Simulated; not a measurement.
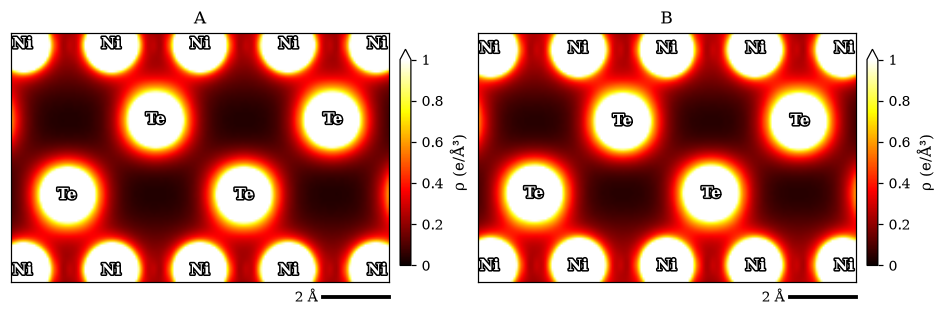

NiTe. The valence charge density (pseudo) of two cells that differ in size and shape, on the (110) plane of each (indices in the axes of the calculation cell), at one length scale and on one colour scale; one has 16.8 and the other 18.1 Å³ an atom.

All numbers below come from DFT LDA, scalar-relativistic, plane waves, PAW.

Core electrons are frozen (PAW), and the valence fields are smoothed inside the atomic spheres.

### Which is the denser cell? Describe the effect of the change.

Panel B is the smaller cell, by 8 % in volume. From the larger cell to the smaller, the shortest Ni–Te contact goes from 2.65 to 2.57 Å, and the density at its midpoint from 0.38 to 0.43 e/Å³; the pressure goes from −6 to 4.5 GPa.

Of two timed runs behind this (LDA single point; inputs of 4 atoms), the shorter needed 27 s of wall time and the longer 28 s, on 4 threads of Arm Neoverse N1. The hosts were shared, so the times are rough. The program was a development build.
